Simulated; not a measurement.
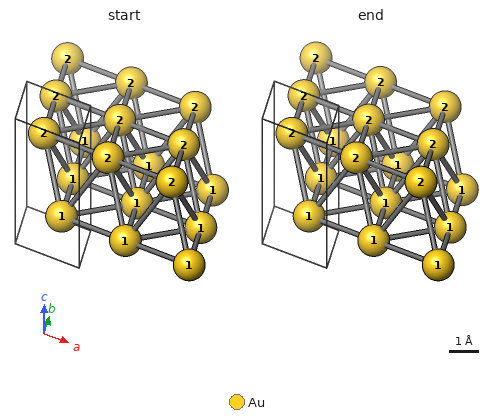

The structure of solid Au (set up in Cmcm) before (left) and after (right) a relaxation, at one scale.

The picture is a ball-and-stick view of the cell of the calculation, repeated 3 × 3 × 1 with one cell outlined, seen from a free direction.

These are results of DFT PBE, scalar-relativistic, plane waves, PAW, not measurements.

Input file:
```yaml
crystal:
  lattice:
    - [1.411309965, -2.555933025, 0.0]
    - [1.411309965, 2.555933025, 0.0]
    - [0.0, 0.0, 4.89316961]
  atoms:
    - { symbol: Au, position: [0.66532797, 0.33467203, 0.25] }
    - { symbol: Au, position: [0.33467203, 0.66532797, 0.75] }
basis:
  ecutwfc: 420
kpoints:
  mp_grid: { grid: [16, 16, 10] }
hamiltonian:
  xc: pbe
scf:
  occupations: { method: gaussian, width: 0.1 }
output:
  forces: true
  stress: true
  eigenvalues: true
relax:
  adjacent_minimum: "off"
  f_tol: 0.005
  max_steps: 80
  cell: { stress_tol: 0.05 }
```

Command:
```bash
dft run input.yaml --threads 1 --pin off --max-ram 3072MiB --backend cpu --events-out ev --progress --plain --runs-dir out
```

> What changed between the two?

After 2 accepted moves (4 points after the start) the energy has fallen by 9.0 meV per cell of the calculation. The largest force component goes from 0.015 to 0.0025 eV/Å. The pressure goes from 3.16 to −0.01 GPa. The line search rejected the trial step at point 1 of the run, counted from 0. The SCF was repeated once at an unchanged geometry on a basis and grid sized afresh for the cell, which shifted the energy by 0.2 meV per cell of the calculation at most. The largest moves relative to the cell, 0.007 Å, are those of Au1 and Au2. Au1 goes along [−1 1 0]. The drawn cell changes as follows: a = b 2.920 → 2.943 Å (+0.8 %), c 4.893 → 4.892 Å (0.0 %), γ 122.2° → 121.7°; the volume changes by +2.1 %. Among the contacts that change: Au1–Au1 2.823 → 2.865 Å, Au1–Au1 (another image) 2.920 → 2.943 Å, Au1–Au2 2.954 → 2.970 Å. The space group stays Cmcm (No. 63).

A run of the PBE cell relaxation behind this (2 atoms in its input) took 92 s (wall time) on one thread of Intel Xeon Platinum 8259CL (Skylake/Cascade Lake), with a peak memory of 0.62 GiB. The host was shared with other jobs. The program was a development build.
